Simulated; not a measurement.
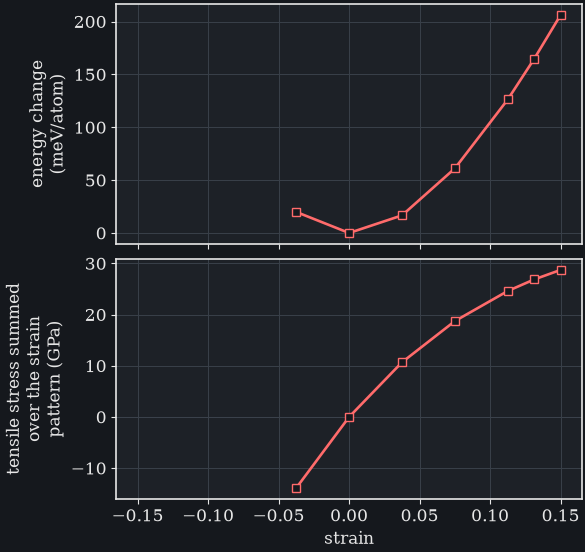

The picture above shows the energy change and tensile stress summed over the strain pattern against strain for In₂O₃, space group R-3c (No. 167).

Starting cell:
```yaml
crystal:
  lattice:
    - [2.75394, 1.58999, 4.85342]
    - [-2.75394, 1.58999, 4.85342]
    - [0.00000, -3.17997, 4.85342]
  atoms:
    - { symbol: In, position: [0.35707, 0.35707, 0.35707] }
    - { symbol: In, position: [0.14293, 0.14293, 0.14293] }
    - { symbol: In, position: [0.64293, 0.64293, 0.64293] }
    - { symbol: In, position: [0.85707, 0.85707, 0.85707] }
    - { symbol: O, position: [0.54657, 0.95343, 0.25000] }
    - { symbol: O, position: [0.25000, 0.54657, 0.95343] }
    - { symbol: O, position: [0.95343, 0.25000, 0.54657] }
    - { symbol: O, position: [0.45343, 0.04657, 0.75000] }
    - { symbol: O, position: [0.75000, 0.45343, 0.04657] }
    - { symbol: O, position: [0.04657, 0.75000, 0.45343] }
```

Computed with an electronic-structure code: homogeneous strain of a crystal along one Voigt pattern with engineering shear, fractional coordinates fixed, by plane-wave density functional theory with PAW datasets, free energies less that of the undisturbed cell; scalar-relativistic. Level: r2SCAN, no spin polarisation.

wave cutoff 500 eV; k mesh 6×6×6; occupations Gaussian; smearing width 0.05 eV; k shift (0, 0, 0) (mesh steps); start relaxed; strain pattern (0, 1, 0, 0, 0, 0) (xx yy zz yz xz xy with engineering shear).

The points at strain −0.1500, −0.1125 and −0.0750 are left out of the plot. What values does the calculation give there?

```tsv
strain	energy change (meV/atom)	tensile stress summed over the strain pattern (GPa)
-0.1500	415	-82
-0.1125	213	-54
-0.0750	87	-32
```

Cost: 10 of the runs behind this (r2SCAN single point; inputs of 10 atoms) took 12 to 25 s of wall time each (median 20 s), on 2 threads of Intel Xeon Platinum 8488C (Sapphire Rapids). Launch command: `dft run input.yaml --threads 2 --pin off --max-ram 5120MiB --backend cpu --events-out ev --progress --plain --runs-dir out`. The hosts were shared, so the times are rough. The program was a development build.
